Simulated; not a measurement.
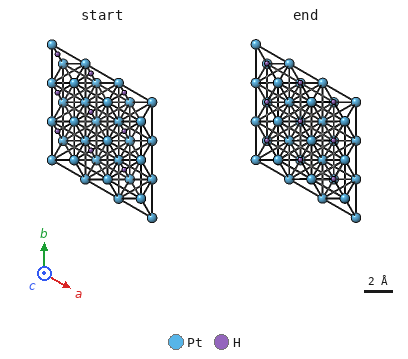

The structure of a slab of composition HPt₄ (cut from the Fm-3m phase) before (left) and after (right) a constrained relaxation, at one scale.

The picture is a ball-and-stick view of the 3 × 3 repeat of the cell, outlined in the plane, without the vacuum, seen along the c axis.

Case: H put at a bridge Pt-Pt site. The slab is the (1 1 1) face of Pt with H on it. 2 atoms are held fixed.

Computed with DFT PBEsol, scalar-relativistic, plane waves, PAW. (plane-wave cutoff 420 eV; k-point mesh 12 × 12 × 1; occupations gaussian; smearing width 0.1 eV; no spin polarisation; dipole correction; atoms relaxed in a fixed cell; force threshold 0.03 eV/Å; at most 70 steps)

### Summarise the run.

The energy falls by 0.174 eV per cell of the calculation in 7 accepted moves (8 points after the start). The largest force component left free by the constraints goes from 1.1 to 0.01 eV/Å. 1 step only repeated the SCF at the same geometry. The atom that moves furthest is the H atom (0.77 Å within the plane). Largest moves by element: H 0.77 Å, Pt 0.10 Å. The cell doesn't change. Some distances before and after: H–Pt 2.577 → 1.854 Å, H–Pt 1.674 → 1.846 Å, Pt–Pt 2.775 → 2.836 Å, Pt–Pt 2.750 → 2.781 Å. Among the angles between lasting bonds that change: Pt–H–Pt 111.7° → 97.2°. The run took 2.2 min on 2 threads of Intel(R) Xeon(R) Platinum 8375C CPU @ 2.90GHz (Ice Lake), on a shared host, peak memory 0.62 GiB.

Limits of the set-up: the periodic images lie only 2.8 Å apart, so the values are limited by the cell's size.
